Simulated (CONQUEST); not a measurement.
**Run report: TaN, molecular dynamics (part 2 of 3)**

The same run, continued: TaN (4 atoms in the cell); Kohn-Sham DFT of a periodic cell, LDA-VWN with D2, PseudoDojo NC LDA, no spin polarisation (CONQUEST 1.3); 4×4×3 k-mesh, fermi-dirac of 0.05 eV. The structure derives from an entry of the Crystallography Open Database. The settings are looser than a standard set-up, so the numbers are not reference values.

Geometry of the input (Å; fractional positions):
```
2.8830  0.0000  0.0000
0.0000  2.9380  0.0000
0.0000  0.0000  5.0888
Ta 0.5000  0.0000  0.0000
Ta 0.5000  0.5000  0.5000
N  0.0000  0.0000  0.6667
N  0.0000  0.5000  0.1667
```

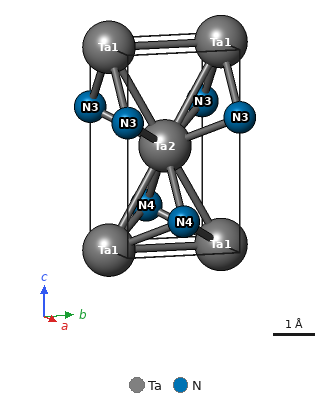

Figure 1. The structure as given in the input (ball-and-stick view of the cell of the calculation, seen slightly off an axis; atoms are numbered from 1 in the order of the input).

**The program's output, continued**
```
      PulayMixSC: Starting Pulay mixing, A_up =  0.500 A_dn =  0.500
      PulayMixSC: Spin non-polarised calculation.
          Harris-Foulkes Energy            :      -151.233476416652223 Ha
          Free Energy (E-TS)               :      -151.233637697930220 Ha
      PulayMixSC: Pulay iteration     1 residual:              0.10531E-04
          Harris-Foulkes Energy            :      -151.233476380556368 Ha
          Free Energy (E-TS)               :      -151.233637480475636 Ha
      PulayMixSC: Pulay iteration     2 residual:              0.81359E-05
      PulayMixSC: Reached SCF tolerance of  0.81359E-05 after      2 iterations
      | Number of electrons      =        36.000005
      | GS Energy as E-(1/2)TS   =      -151.233556930515988 Ha
      | Free Energy as E-TS      =      -151.233637480475636 Ha
      |* Harris-Foulkes energy   =      -151.233476380556368 Ha
      |* DFT total energy        =      -151.233475559924585 Ha

      force: Maximum force :        0.00976002(Ha/A ) on atom         4 in z direction
      force: Force Residual:        0.01070629 Ha/A
      force: Total stress:         10.23623793    10.07026469    10.31599063 GPa
      force: Average pressure:    -10.20749775 GPa

      get_E_and_F: Change in energy during last step of electronic optimisation:  0.36096E-07
    integrate_pt: second call

    MD step:      6 KE:         0.00110953 Ha IntEnergy:        -151.23347638 Ha TotalEnergy:        -151.23236685 Ha
    Ionic temperature       :     58.39442206 K
    Maximum force:               0.00976002 Ha/A
    Force Residual:              0.01070629 Ha/A
    Energy change:               0.00006464 Ha
    Conserved quantity H'   :   -151.23184720 Ha
    Components of conserved quantity
    Kinetic energy          :      0.00110953 Ha
    Potential energy        :   -151.23347638 Ha
    SVR energy              :      0.00049597 Ha

      Simulation cell dimensions:     2.8830 A  x     2.9380 A  x     5.0888 A

      Atomic coordinates (A )
         Atom         X         Y         Z  Species
            1    2.7130    5.5440    0.0042        1
            2    2.7348    2.7839    4.8078        1
            3    5.4317    0.0133    6.3895        2
            4    0.0206    2.7647    1.5744        2
    get_T_and_KE: KE:     0.001133 Ha
    get_T_and_KE: T:     59.640877 K
    get_P_and_stress:  P:   -10.131084 GPa
    get_P_and_stress: PV:     0.000000 Ha
    write_md_data: starting

    md_run: iteration     7
    integrate_pt: first call
    update_pos_and_box: starting

    Screened ion int: energy:    -104.504789433419 Ha

      PulayMixSC: Starting Pulay mixing, A_up =  0.500 A_dn =  0.500
      PulayMixSC: Spin non-polarised calculation.
          Harris-Foulkes Energy            :      -151.233410419948370 Ha
          Free Energy (E-TS)               :      -151.233571958106893 Ha
      PulayMixSC: Pulay iteration     1 residual:              0.32702E-04
          Harris-Foulkes Energy            :      -151.233416833940169 Ha
          Free Energy (E-TS)               :      -151.233577054478758 Ha
      PulayMixSC: Pulay iteration     2 residual:              0.50329E-04
          Harris-Foulkes Energy            :      -151.233408505006281 Ha
          Free Energy (E-TS)               :      -151.233569768335030 Ha
      PulayMixSC: Pulay iteration     3 residual:              0.73743E-05
      PulayMixSC: Reached SCF tolerance of  0.73743E-05 after      3 iterations
      | Number of electrons      =        36.000006
      | GS Energy as E-(1/2)TS   =      -151.233489136670670 Ha
      | Free Energy as E-TS      =      -151.233569768335030 Ha
      |* Harris-Foulkes energy   =      -151.233408505006281 Ha
      |* DFT total energy        =      -151.233407546391788 Ha

      force: Maximum force :        0.01060698(Ha/A ) on atom         1 in z direction
      force: Force Residual:        0.01212592 Ha/A
      force: Total stress:         10.29221196    10.06896811    10.35022411 GPa
      force: Average pressure:    -10.23713473 GPa

      get_E_and_F: Change in energy during last step of electronic optimisation:  0.83289E-05
    integrate_pt: second call

    MD step:      7 KE:         0.00106560 Ha IntEnergy:        -151.23340851 Ha TotalEnergy:        -151.23234290 Ha
    Ionic temperature       :     56.08247902 K
    Maximum force:               0.01060698 Ha/A
    Force Residual:              0.01212592 Ha/A
    Energy change:               0.00006788 Ha
    Conserved quantity H'   :   -151.23184693 Ha
    Components of conserved quantity
    Kinetic energy          :      0.00106560 Ha
    Potential energy        :   -151.23340851 Ha
    SVR energy              :      0.00063862 Ha

      Simulation cell dimensions:     2.8830 A  x     2.9380 A  x     5.0888 A

      Atomic coordinates (A )
         Atom         X         Y         Z  Species
            1    2.7113    5.5427    0.0048        1
            2    2.7364    2.7851    4.8077        1
            3    5.4298    0.0151    6.3869        2
            4    0.0231    2.7631    1.5709        2
    get_T_and_KE: KE:     0.000923 Ha
    get_T_and_KE: T:     48.574920 K
    get_P_and_stress:  P:   -10.174899 GPa
    get_P_and_stress: PV:     0.000000 Ha
    write_md_data: starting

    md_run: iteration     8
    integrate_pt: first call
    update_pos_and_box: starting

    Screened ion int: energy:    -104.504596269673 Ha

      PulayMixSC: Starting Pulay mixing, A_up =  0.500 A_dn =  0.500
      PulayMixSC: Spin non-polarised calculation.
          Harris-Foulkes Energy            :      -151.233349502543604 Ha
          Free Energy (E-TS)               :      -151.233509813524648 Ha
      PulayMixSC: Pulay iteration     1 residual:              0.34979E-04
          Harris-Foulkes Energy            :      -151.233358570779671 Ha
          Free Energy (E-TS)               :      -151.233520025586358 Ha
      PulayMixSC: Pulay iteration     2 residual:              0.63382E-04
          Harris-Foulkes Energy            :      -151.233343787048653 Ha
          Free Energy (E-TS)               :      -151.233504672744431 Ha
      PulayMixSC: Pulay iteration     3 residual:              0.57860E-05
      PulayMixSC: Reached SCF tolerance of  0.57860E-05 after      3 iterations
      | Number of electrons      =        36.000007
      | GS Energy as E-(1/2)TS   =      -151.233424229896542 Ha
      | Free Energy as E-TS      =      -151.233504672744431 Ha
      |* Harris-Foulkes energy   =      -151.233343787048653 Ha
      |* DFT total energy        =      -151.233343430201273 Ha

      force: Maximum force :        0.01159075(Ha/A ) on atom         1 in z direction
      force: Force Residual:        0.01323688 Ha/A
      force: Total stress:         10.30211224    10.06858498    10.35358092 GPa
      force: Average pressure:    -10.24142605 GPa

      get_E_and_F: Change in energy during last step of electronic optimisation:  0.14784E-04
    integrate_pt: second call

    MD step:      8 KE:         0.00085934 Ha IntEnergy:        -151.23334379 Ha TotalEnergy:        -151.23248445 Ha
    Ionic temperature       :     45.22696188 K
    Maximum force:               0.01159075 Ha/A
    Force Residual:              0.01323688 Ha/A
    Energy change:               0.00006472 Ha
    Conserved quantity H'   :   -151.23184583 Ha
    Components of conserved quantity
    Kinetic energy          :      0.00085934 Ha
    Potential energy        :   -151.23334379 Ha
    SVR energy              :      0.00051784 Ha

      Simulation cell dimensions:     2.8830 A  x     2.9380 A  x     5.0888 A

      Atomic coordinates (A )
         Atom         X         Y         Z  Species
            1    2.7098    5.5416    0.0053        1
            2    2.7379    2.7862    4.8076        1
            3    5.4282    0.0167    6.3847        2
            4    0.0251    2.7617    1.5681        2
    get_T_and_KE: KE:     0.000980 Ha
    get_T_and_KE: T:     51.583651 K
    get_P_and_stress:  P:   -10.175335 GPa
    get_P_and_stress: PV:     0.000000 Ha
    write_md_data: starting

    md_run: iteration     9
    integrate_pt: first call
    update_pos_and_box: starting

    Screened ion int: energy:    -104.504398277866 Ha

      PulayMixSC: Starting Pulay mixing, A_up =  0.500 A_dn =  0.500
      PulayMixSC: Spin non-polarised calculation.
          Harris-Foulkes Energy            :      -151.233279109598101 Ha
          Free Energy (E-TS)               :      -151.233439882236780 Ha
      PulayMixSC: Pulay iteration     1 residual:              0.23759E-04
          Harris-Foulkes Energy            :      -151.233281620382371 Ha
          Free Energy (E-TS)               :      -151.233441560275992 Ha
      PulayMixSC: Pulay iteration     2 residual:              0.32901E-04
          Harris-Foulkes Energy            :      -151.233277898418407 Ha
          Free Energy (E-TS)               :      -151.233438444242893 Ha
      PulayMixSC: Pulay iteration     3 residual:              0.53040E-05
      PulayMixSC: Reached SCF tolerance of  0.53040E-05 after      3 iterations
      | Number of electrons      =        36.000007
      | GS Energy as E-(1/2)TS   =      -151.233358171330650 Ha
      | Free Energy as E-TS      =      -151.233438444242893 Ha
      |* Harris-Foulkes energy   =      -151.233277898418407 Ha
      |* DFT total energy        =      -151.233277384174471 Ha

      force: Maximum force :        0.01281760(Ha/A ) on atom         1 in z direction
      force: Force Residual:        0.01425961 Ha/A
      force: Total stress:         10.29162296    10.05158990    10.32654563 GPa
      force: Average pressure:    -10.22325283 GPa

      get_E_and_F: Change in energy during last step of electronic optimisation:  0.37220E-05
    integrate_pt: second call

    MD step:      9 KE:         0.00091399 Ha IntEnergy:        -151.23327790 Ha TotalEnergy:        -151.23236390 Ha
    Ionic temperature       :     48.10342243 K
    Maximum force:               0.01281760 Ha/A
    Force Residual:              0.01425961 Ha/A
    Energy change:               0.00006589 Ha
    Conserved quantity H'   :   -151.23184607 Ha
    Components of conserved quantity
    Kinetic energy          :      0.00091399 Ha
    Potential energy        :   -151.23327790 Ha
    SVR energy              :      0.00046384 Ha

      Simulation cell dimensions:     2.8830 A  x     2.9380 A  x     5.0888 A

      Atomic coordinates (A )
         Atom         X         Y         Z  Species
            1    2.7082    5.5404    0.0058        1
            2    2.7395    2.7874    4.8075        1
            3    5.4268    0.0183    6.3826        2
            4    0.0269    2.7603    1.5654        2
    get_T_and_KE: KE:     0.000968 Ha
    get_T_and_KE: T:     50.945479 K
    get_P_and_stress:  P:   -10.157980 GPa
    get_P_and_stress: PV:     0.000000 Ha
    write_md_data: starting

    md_run: iteration    10
    integrate_pt: first call
    update_pos_and_box: starting

    Screened ion int: energy:    -104.504209126331 Ha

      PulayMixSC: Starting Pulay mixing, A_up =  0.500 A_dn =  0.500
      PulayMixSC: Spin non-polarised calculation.
          Harris-Foulkes Energy            :      -151.233215861948196 Ha
          Free Energy (E-TS)               :      -151.233375151956324 Ha
      PulayMixSC: Pulay iteration     1 residual:              0.25610E-04
          Harris-Foulkes Energy            :      -151.233220727184374 Ha
          Free Energy (E-TS)               :      -151.233381172805508 Ha
      PulayMixSC: Pulay iteration     2 residual:              0.47220E-04
          Harris-Foulkes Energy            :      -151.233212709103071 Ha
          Free Energy (E-TS)               :      -151.233372464629383 Ha
      PulayMixSC: Pulay iteration     3 residual:              0.37692E-05
      PulayMixSC: Reached SCF tolerance of  0.37692E-05 after      3 iterations
      | Number of electrons      =        36.000006
      | GS Energy as E-(1/2)TS   =      -151.233292586866241 Ha
      | Free Energy as E-TS      =      -151.233372464629383 Ha
      |* Harris-Foulkes energy   =      -151.233212709103071 Ha
      |* DFT total energy        =      -151.233212590964541 Ha

      force: Maximum force :        0.01360473(Ha/A ) on atom         1 in z direction
      force: Force Residual:        0.01525589 Ha/A
      force: Total stress:         10.27448835     9.99515199    10.33797802 GPa
      force: Average pressure:    -10.20253945 GPa

      get_E_and_F: Change in energy during last step of electronic optimisation:  0.80181E-05
    integrate_pt: second call

    MD step:     10 KE:         0.00090331 Ha IntEnergy:        -151.23321271 Ha TotalEnergy:        -151.23230940 Ha
    Ionic temperature       :     47.54127130 K
    Maximum force:               0.01360473 Ha/A
    Force Residual:              0.01525589 Ha/A
    Energy change:               0.00006519 Ha
    Conserved quantity H'   :   -151.23184556 Ha
    Components of conserved quantity
    Kinetic energy          :      0.00090331 Ha
    Potential energy        :   -151.23321271 Ha
    SVR energy              :      0.00068790 Ha

      Simulation cell dimensions:     2.8830 A  x     2.9380 A  x     5.0888 A

      Atomic coordinates (A )
         Atom         X         Y         Z  Species
            1    2.7066    5.5392    0.0063        1
            2    2.7410    2.7887    4.8073        1
            3    5.4257    0.0198    6.3809        2
            4    0.0284    2.7590    1.5632        2
    get_T_and_KE: KE:     0.000679 Ha
    get_T_and_KE: T:     35.748699 K
    get_P_and_stress:  P:   -10.156737 GPa
    get_P_and_stress: PV:     0.000000 Ha
    write_md_data: starting

    md_run: iteration    11
    integrate_pt: first call
    update_pos_and_box: starting

    Screened ion int: energy:    -104.504066521925 Ha

      PulayMixSC: Starting Pulay mixing, A_up =  0.500 A_dn =  0.500
      PulayMixSC: Spin non-polarised calculation.
          Harris-Foulkes Energy            :      -151.233162287624424 Ha
          Free Energy (E-TS)               :      -151.233321602922018 Ha
      PulayMixSC: Pulay iteration     1 residual:              0.14610E-04
          Harris-Foulkes Energy            :      -151.233163144685989 Ha
          Free Energy (E-TS)               :      -151.233321985127390 Ha
      PulayMixSC: Pulay iteration     2 residual:              0.19219E-04
          Harris-Foulkes Energy            :      -151.233161924868682 Ha
          Free Energy (E-TS)               :      -151.233321082076259 Ha
      PulayMixSC: Pulay iteration     3 residual:              0.30583E-05
      PulayMixSC: Reached SCF tolerance of  0.30583E-05 after      3 iterations
      | Number of electrons      =        36.000006
      | GS Energy as E-(1/2)TS   =      -151.233241503472470 Ha
      | Free Energy as E-TS      =      -151.233321082076259 Ha
      |* Harris-Foulkes energy   =      -151.233161924868682 Ha
      |* DFT total energy        =      -151.233161767487047 Ha

      force: Maximum force :        0.01468573(Ha/A ) on atom         1 in z direction
      force: Force Residual:        0.01604364 Ha/A
      force: Total stress:         10.29472646     9.99217199    10.37577546 GPa
      force: Average pressure:    -10.22089130 GPa

      get_E_and_F: Change in energy during last step of electronic optimisation:  0.12198E-05
    integrate_pt: second call

    MD step:     11 KE:         0.00062842 Ha IntEnergy:        -151.23316192 Ha TotalEnergy:        -151.23253351 Ha
    Ionic temperature       :     33.07369672 K
    Maximum force:               0.01468573 Ha/A
    Force Residual:              0.01604364 Ha/A
    Energy change:               0.00005078 Ha
    Conserved quantity H'   :   -151.23184560 Ha
    Components of conserved quantity
    Kinetic energy          :      0.00062842 Ha
    Potential energy        :   -151.23316192 Ha
    SVR energy              :      0.00067859 Ha

      Simulation cell dimensions:     2.8830 A  x     2.9380 A  x     5.0888 A

      Atomic coordinates (A )
         Atom         X         Y         Z  Species
            1    2.7052    5.5381    0.0067        1
            2    2.7424    2.7897    4.8071        1
            3    5.4250    0.0211    6.3796        2
            4    0.0294    2.7579    1.5616        2
    get_T_and_KE: KE:     0.000638 Ha
    get_T_and_KE: T:     33.563914 K
    get_P_and_stress:  P:   -10.177888 GPa
    get_P_and_stress: PV:     0.000000 Ha
    write_md_data: starting

    md_run: iteration    12
    integrate_pt: first call
    update_pos_and_box: starting

    Screened ion int: energy:    -104.503952475586 Ha

      PulayMixSC: Starting Pulay mixing, A_up =  0.500 A_dn =  0.500
      PulayMixSC: Spin non-polarised calculation.
          Harris-Foulkes Energy            :      -151.233119620412424 Ha
          Free Energy (E-TS)               :      -151.233277758890182 Ha
      PulayMixSC: Pulay iteration     1 residual:              0.14002E-04
          Harris-Foulkes Energy            :      -151.233121038892136 Ha
          Free Energy (E-TS)               :      -151.233279920477798 Ha
      PulayMixSC: Pulay iteration     2 residual:              0.25519E-04
          Harris-Foulkes Energy            :      -151.233119222238372 Ha
          Free Energy (E-TS)               :      -151.233277584091155 Ha
      PulayMixSC: Pulay iteration     3 residual:              0.21881E-05
      PulayMixSC: Reached SCF tolerance of  0.21881E-05 after      3 iterations
      | Number of electrons      =        36.000006
      | GS Energy as E-(1/2)TS   =      -151.233198403164749 Ha
      | Free Energy as E-TS      =      -151.233277584091155 Ha
      |* Harris-Foulkes energy   =      -151.233119222238372 Ha
      |* DFT total energy        =      -151.233119187833694 Ha

      force: Maximum force :        0.01510158(Ha/A ) on atom         1 in z direction
      force: Force Residual:        0.01664383 Ha/A
      force: Total stress:         10.28588718     9.98800935    10.37256673 GPa
      force: Average pressure:    -10.21548775 GPa

      get_E_and_F: Change in energy during last step of electronic optimisation:  0.18167E-05
    integrate_pt: second call

    MD step:     12 KE:         0.00059414 Ha IntEnergy:        -151.23311922 Ha TotalEnergy:        -151.23252508 Ha
    Ionic temperature       :     31.26978762 K
    Maximum force:               0.01510158 Ha/A
    Force Residual:              0.01664383 Ha/A
    Energy change:               0.00004270 Ha
    Conserved quantity H'   :   -151.23184649 Ha
    Components of conserved quantity
    Kinetic energy          :      0.00059414 Ha
    Potential energy        :   -151.23311922 Ha
    SVR energy              :      0.00053154 Ha

      Simulation cell dimensions:     2.8830 A  x     2.9380 A  x     5.0888 A

      Atomic coordinates (A )
         Atom         X         Y         Z  Species
            1    2.7038    5.5370    0.0070        1
            2    2.7437    2.7907    4.8070        1
            3    5.4246    0.0222    6.3787        2
            4    0.0299    2.7569    1.5605        2
    get_T_and_KE: KE:     0.000741 Ha
    get_T_and_KE: T:     39.008828 K
    get_P_and_stress:  P:   -10.165508 GPa
    get_P_and_stress: PV:     0.000000 Ha
    write_md_data: starting

    md_run: iteration    13
    integrate_pt: first call
    update_pos_and_box: starting

    Screened ion int: energy:    -104.503860288778 Ha
```

Command: `Conquest`.
